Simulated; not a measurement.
System: Hf$_{3}$N$_{2}$.

Input file:

```
crystal:
  lattice:
    - [1.6043993922, 0.926300421, 7.7715245474]
    - [-1.6043993922, 0.926300421, 7.7715245474]
    - [0.0, -1.852600842, 7.7715245474]
  atoms:
    - { symbol: Hf, position: [0.7796411024, 0.7796411024, 0.7796411024] }
    - { symbol: Hf, position: [0.2203588976, 0.2203588976, 0.2203588976] }
    - { symbol: Hf, position: [0.0, 0.0, 0.0] }
    - { symbol: "N", position: [0.6120889281, 0.6120889281, 0.6120889281] }
    - { symbol: "N", position: [0.3879110719, 0.3879110719, 0.3879110719] }
basis:
  ecutwfc: 500
kpoints:
  mp_grid: { grid: [12, 12, 12] }
hamiltonian:
  xc: r2scan
scf:
  occupations: { method: gaussian, width: 0.15 }
output:
  forces: true
  stress: true
  eigenvalues: true
  write_density: true
  write_potential: true
  elf: true
  volumetric_format: npy
```

Run with:

```sh
dft run input.yaml --threads 2 --pin off --max-ram 5120MiB --backend cpu --events-out ev --progress --plain --runs-dir out
```

Below, planes, directions and counts refer to the conventional cell (a = 3.21 Å, b = 3.21 Å, c = 23.31 Å, α = 90.00°, β = 90.00°, γ = 120.00°).

Space group R-3m; a cell that goes back to a database of computed crystals (as listed there, or changed since), not necessarily the ambient phase.

Level of theory: DFT r2SCAN, scalar-relativistic, plane waves, PAW.

### Predict the valence pseudo-density and electron localisation function between the atoms.

Hf–N (2.25 Å): ρ at the midpoint is about 0.53 e/Å³; the ELF peaks at about 0.80 in the valence shell of N, 0.6 Å from its nucleus, and is about 0.15 at the midpoint: no shared electron pair shows on this line.
Hf–Hf (3.11 Å): the density is about 0.21 e/Å³ at the midpoint; the ELF is about 0.30 at the midpoint (no shared electron pair shows on this line).
Hf–N (2.30 Å): ρ is about 0.47 e/Å³ halfway; the ELF peaks at about 0.80 in the valence shell of N, 0.7 Å from its nucleus, and drops to about 0.15 between the two atoms: no localised pair shows between them.
Hf–Hf (3.22 Å): ρ at the midpoint is about 0.16 e/Å³; the ELF is about 0.10 at the midpoint: no shared electron pair shows on this line.
The ELF has a maximum of about 0.85 in the space between the atoms, 1.9 Å from four Hf atoms, on no atom or two-centre bond.

### Metal or insulator at this level of theory?

It is metallic or semimetallic at this level of theory: no gap opens.

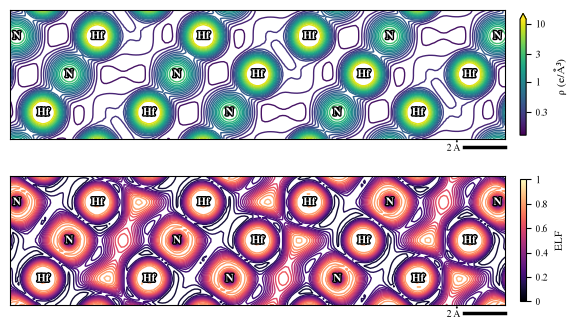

Computed valence pseudo-density and electron localisation function on the (110) plane of the conventional cell, in this order. 

In a PAW calculation such maps are meaningful between the atoms, not at the nuclei.

The r2SCAN single point behind this (5 atoms in its input) took 24 s on 2 threads of AMD EPYC 9R45 (Zen 5), with a peak memory of 0.97 GiB. The host was shared with other jobs. The program was a development build.
